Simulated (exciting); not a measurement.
# Zn: 7 runs along one coordinate

System: Zn (P6₃/mmc, 2 atoms in the cell).
Method: Kohn-Sham DFT of a periodic cell, PBEsol, all-electron LAPW+lo, shipped species files, no spin polarisation (exciting sodium).

The 7 runs differ only in the geometry, by an even scaling of the cell at fixed fractional positions. The structure derives from an entry of the Crystallography Open Database.

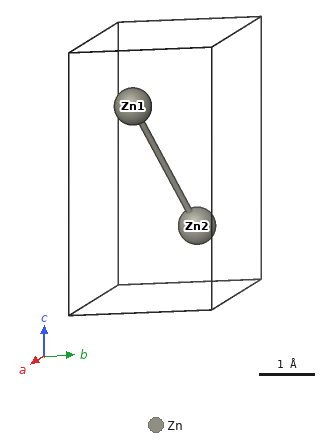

Figure 1. The structure of run 4 (ball-and-stick view of the cell of the calculation, seen slightly off an axis; atoms are numbered from 1 in the order of the input). An atom can appear more than once, as a periodic image.

## Input of run 4
```
<input>
  <title>Zn</title>
  <structure speciespath="./" tshift="false">
    <crystal scale="1">
      <basevect>5.045568752751 0.000000000000 0.000000000000</basevect>
      <basevect>-2.522784376375 4.369590716415 0.000000000000</basevect>
      <basevect>0.000000000000 0.000000000000 9.384379934892</basevect>
    </crystal>
    <species speciesfile="Zn.xml" rmt="2">
      <atom coord="0.666666666700 0.333333333300 0.750000000000"/>
      <atom coord="0.333333333300 0.666666666700 0.250000000000"/>
    </species>
  </structure>
  <groundstate do="fromscratch" ngridk="11 11 6" rgkmax="9" gmaxvr="14" lmaxapw="10" lmaxmat="10" lmaxvr="8" xctype="GGA_PBE_SOL" stype="Fermi Dirac" swidth="0.00183747" nempty="10" ValenceRelativity="iora*" epsengy="1e-05" epspot="1e-05" maxscl="60" tforce="true" outputlevel="normal"/>
</input>
```

Command:
```bash
OMP_NUM_THREADS=1 exciting_smp
```

Run 2 has the same physical settings and fractional positions; its lattice vectors (Å) are:
```
   2.633914    0.000000    0.000000
  -1.316957    2.281037    0.000000
   0.000000    0.000000    4.898884
```

## Results, with one run withheld

```tsv
run	volume per atom (Å³)	free energy per atom, from the lowest run given (meV)
1	14.410	0.00
2	14.716	?
3	15.023	10.76
4	15.330	20.08
5	15.636	32.07
6	15.943	45.95
7	16.249	61.66
```

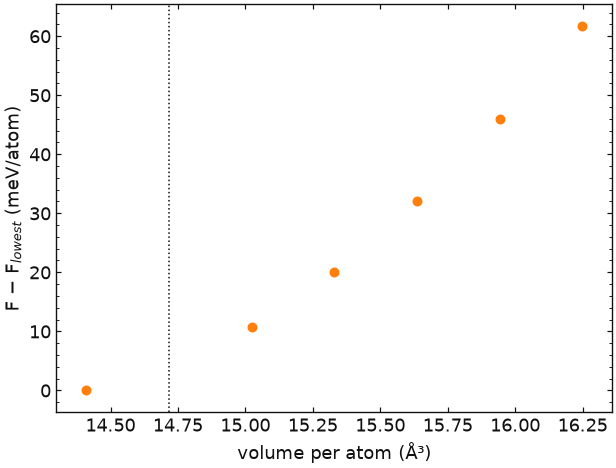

Figure 2. Free energy per atom of the runs given; the dotted line marks run 2.

What should run 2 give?

A cubic polynomial in V^(−2/3) (the Birch–Murnaghan form), fitted to the 6 runs given, misses them by at most 0.12 meV per atom. With x = V^(−2/3) − 0.16147 Å⁻², it reads F = 23.148 − 5290.1 x + 2.8853e+05 x² + 5.1112e+05 x³ (meV per atom). At run 2 it gives 3.85 meV per atom, and the run itself gives 4.13. The fit has no minimum inside this range.

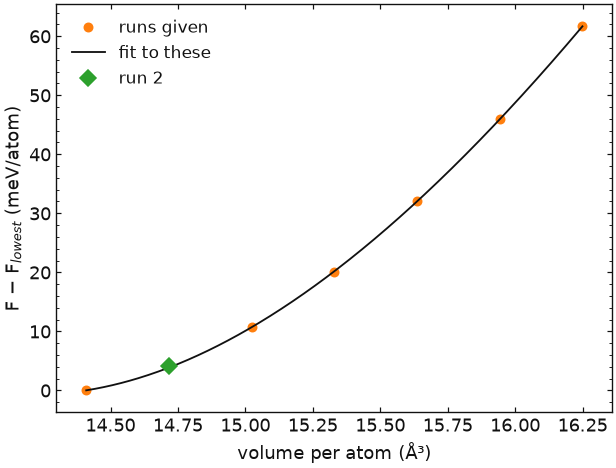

Figure 3. The fit and the withheld run.

## Some lines of the output (run 2)
```
[...]
 DOS at Fermi energy (states/Ha/cell)       :        15.97843031
 Absolute change in total energy   (target) :  0.146859E-02  ( 0.100000E-04)
 Total energy                               :     -3589.42856843
 DOS at Fermi energy (states/Ha/cell)       :        15.97853565
 Absolute change in total energy   (target) :  0.728380E-04  ( 0.100000E-04)
 Total energy                               :     -3589.42856059
 Fermi energy                               :         0.27019246
 DOS at Fermi energy (states/Ha/cell)       :        15.97851843
 Absolute change in total energy   (target) :  0.784169E-05  ( 0.100000E-04)
 Total energy                               :     -3589.42856072
 DOS at Fermi energy (states/Ha/cell)       :        15.97851934
 Absolute change in total energy   (target) :  0.130149E-06  ( 0.100000E-04)
 Total energy                               :     -3589.42856055
 DOS at Fermi energy (states/Ha/cell)       :        15.97851918
```

Wall time of the runs with 2 atoms in the input: PBEsol equation of state (6 runs), 2.2 to 2.9 min each; PBEsol single point, 2.7 min. They ran on one thread of Arm Neoverse V2. This isn't a like-for-like benchmark. The hosts were shared with other jobs, which can slow a run.
